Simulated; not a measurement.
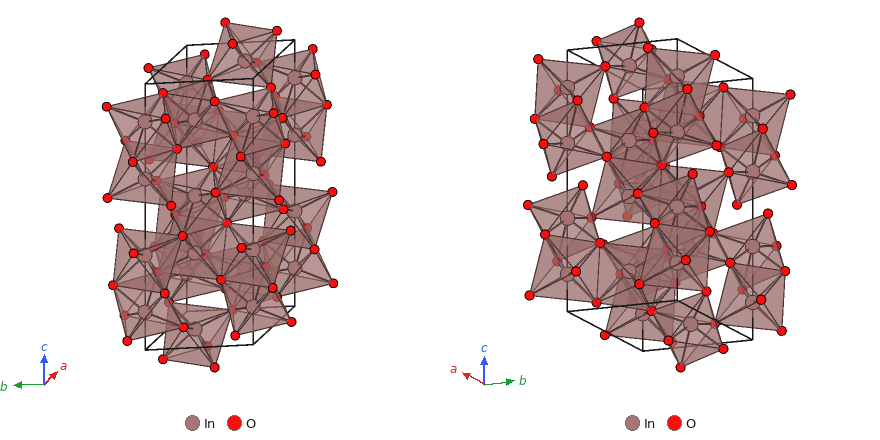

Polyhedra are drawn about In (bonds: In–O below 2.6 Å); other atoms are plain spheres. Two views of the same piece.

In₂O₃ (space group R-3c, No. 167): the end point of a relaxation with DFT PBE, scalar-relativistic, plane waves, PAW.

What figure surrounds each In atom, and what does it share with the other drawn polyhedra?

Answer. In: InO6 octahedron, sharing edges with three neighbours, corners with nine neighbours and a face with one neighbour.

What is the connectivity of the polyhedra: isolated, groups, chains, layers or framework?

Answer. They form a three-dimensional framework of corner-, edge- and face-sharing octahedra.

How far apart are the centres of linked polyhedra?

Answer. Centre to centre across a shared edge: 3.30 Å; across a shared corner: 3.67 to 4.05 Å; across a shared face: 3.16 Å.

Time and hardware: the PBE cell relaxation behind this (10 atoms in its input) took 61 s of wall time on one thread of Arm Neoverse V2, with a peak memory of 0.56 GiB. The host was shared with other jobs. The program was a development build.
